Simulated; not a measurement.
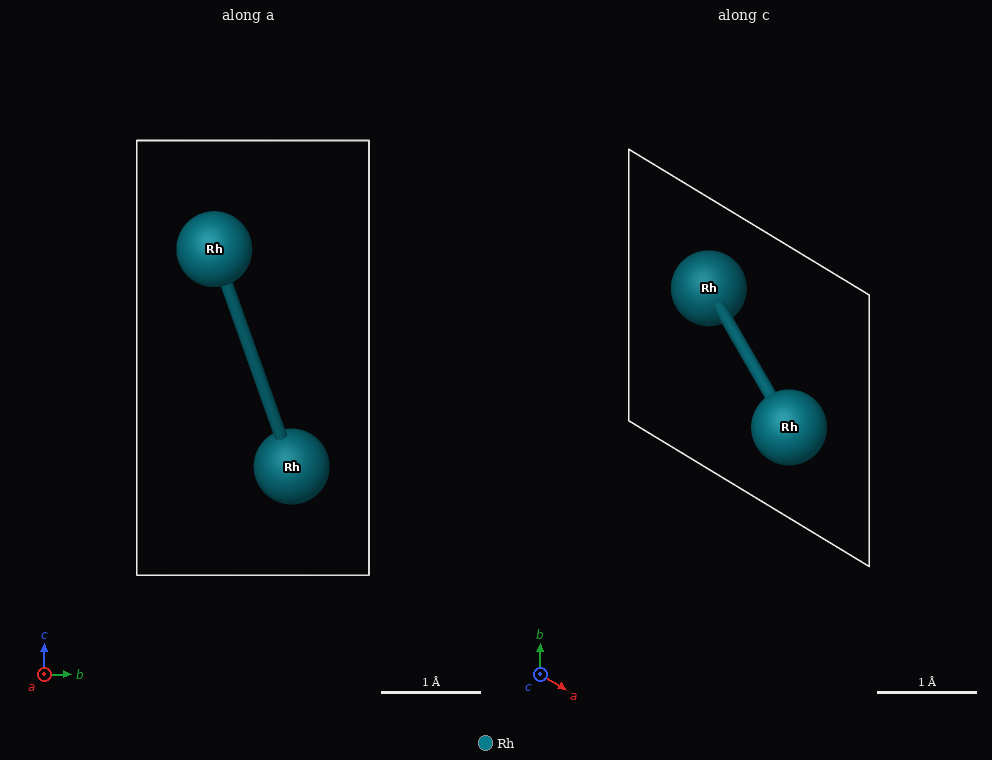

Ball-and-stick drawing of the structure, looking along the a axis and along the c axis. The frame is the simulation cell; atoms at its boundary are shown with their periodic copies.

Input for the calculation:
```yaml
crystal:
  lattice:
    - [2.8675279943, 0.0, 0.0]
    - [-1.4337639972, 2.3650972278, 0.0]
    - [0.0, 0.0, 4.428489]
  atoms:
    - { symbol: Rh, position: [0.6666666667, 0.3333333333, 0.75] }
    - { symbol: Rh, position: [0.3333333333, 0.6666666667, 0.25] }
basis:
  ecutwfc: 420
kpoints:
  mp_grid: { grid: [18, 18, 12] }
hamiltonian:
  xc: pbesol
scf:
  occupations: { method: gaussian, width: 0.15 }
output:
  forces: true
  stress: true
  eigenvalues: true
```
Run as:
```sh
dft run input.yaml --threads 1 --pin off --max-ram 2560MiB --backend cpu --events-out ev --progress --plain --runs-dir out
```

Computed with an electronic-structure code, DFT PBEsol, scalar-relativistic, plane waves, PAW. Settings: 420 eV cutoff, an 18×18×12 k-point mesh, Gaussian smearing of 0.15 eV, no spin polarisation.

**Classify it as metallic or gapped, with the value.**

No gap: in this calculation bands cross the Fermi level.

**How far is the cell from zero pressure?**

The computed pressure is -22.5 GPa (stretched: it would shrink). The stress isn't hydrostatic: its largest component is 27.5 GPa in size.

The initial geometry was a structure listed in the Materials Project. The cell was then strained or its atoms displaced on purpose. It was run through an electronic-structure code as a DFT input.

At this level of theory the run's own cell isn't at rest (stretched, at -22 GPa), so its distances can differ from those at equilibrium, the more so the softer the solid.

The PBEsol single point behind this (2 atoms in its input) needed 18 s (wall time) on one thread of Intel Xeon Platinum 8259CL (Skylake/Cascade Lake), with a peak memory of 0.62 GiB. The host was shared, and the program was a development build.
